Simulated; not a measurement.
Single-point calculation, with input and output: SnP

The run: single-point calculation of SnP (I4mm, 2 atoms in the cell). Method and program: DFT, PBE, plane waves, PAW.

The structure derives from an entry of the Crystallography Open Database.

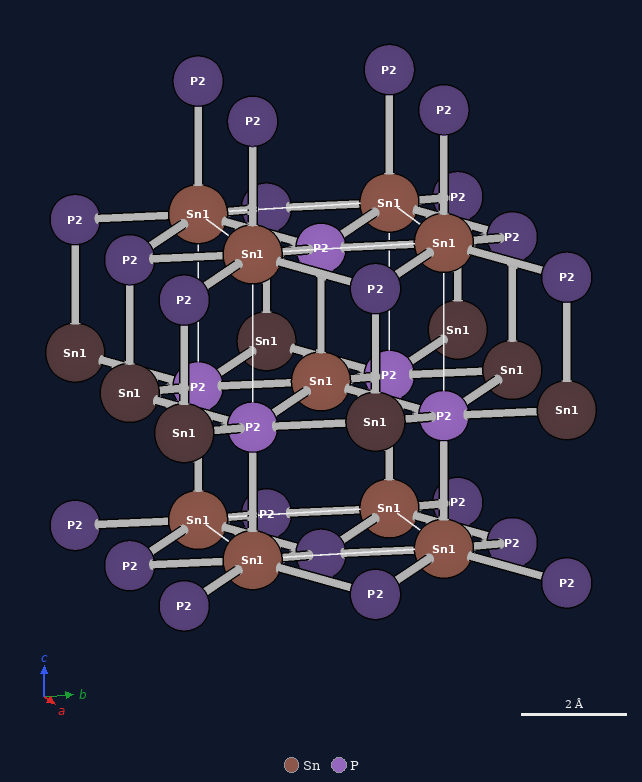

**Figure 1.** The structure (ball-and-stick view of the cell 2 times as large as that of the calculation, set on its symmetry axes, seen slightly off an axis; neighbours outside the cell are drawn fainter; atoms are numbered from 1 in the order of the input). An atom can appear more than once, as a periodic image.

## Input
```yaml
crystal:
  lattice:
    - [-1.90887335058, 1.90887335058, 3.002238761602]
    - [1.90887335058, -1.90887335058, 3.002238761602]
    - [1.90887335058, 1.90887335058, -3.002238761602]
  atoms:
    - { symbol: Sn, position: [-0.003524274569936, -0.003524274569936, -1.071622355152e-18] }
    - { symbol: P, position: [0.4315242745699, 0.4315242745699, 1.780212383504e-18] }
basis:
  ecutwfc: 420
  ecutrho_ratio: 4
kpoints:
  mp_grid: { grid: [8, 8, 8] }
hamiltonian:
  xc: pbe
scf:
  occupations: { method: gaussian, width: 0.05 }
  convergence: { dr2_threshold: 0.0 }
  max_iter: 80
output:
  forces: true
  stress: true
```

Machine: 4 threads of Arm Neoverse V2, 24 GiB of memory available, shared host.

Launch command:
```bash
dft run input.yaml --threads 4 --pin off --max-ram 8192MiB --backend cpu --events-out ev --progress --plain --runs-dir out
```

## Log
```
Error: invalid value for `scf.convergence.dr2_threshold`: must be finite and > 0; got 0 eV
```

## What the run reported

```csv
quantity,value
outcome,refused by the program
space group (tolerance 0.01 Å),I4mm (107)
```

## Diagnosis

This input holds a deliberate fault: a threshold that can't be met (`scf.convergence.dr2_threshold`). The program refused the input: “invalid value for `scf.convergence.dr2_threshold`: must be finite and > 0; got 0 eV”

The run behind this (2 atoms in its input) lasted 0.02 s of wall time on 4 threads of Arm Neoverse V2. The machine was shared, so the time is rough. The program was a development build.
